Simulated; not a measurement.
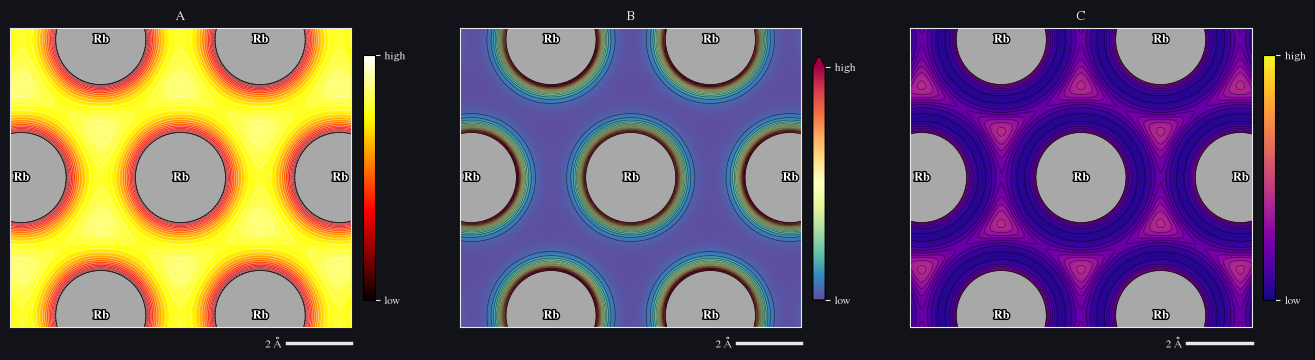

Rb: 3 fields on the (010) plane of the calculation cell, with unlabelled colour scales. Grey discs cover the atomic cores.

Space group Fm-3m; a cell that goes back to a database of computed crystals (as listed there, or changed since), not necessarily the ambient phase.

Theory: DFT PBE+D3(BJ), scalar-relativistic, plane waves, PAW.

Match the panels to the quantities (electron localisation function, electrostatic potential energy of an electron and valence pseudo-density).

Panel A: electrostatic potential energy of an electron (low next to the atoms, rising into the space between them). Panel B: valence pseudo-density. Panel C: electron localisation function. From the grid: Rb–Rb (4.96 Å): the density is about 0.01 e/Å³ at the midpoint; the ELF is about 0.20 at the midpoint (no localised pair shows between them).

The PBE+D3(BJ) cell relaxation behind this (8 atoms in its input) took 38 s of wall time on one thread of Intel Xeon 6975P-C (Granite Rapids), with a peak memory of 0.95 GiB. The host was shared, so the time is rough. The program was a development build.
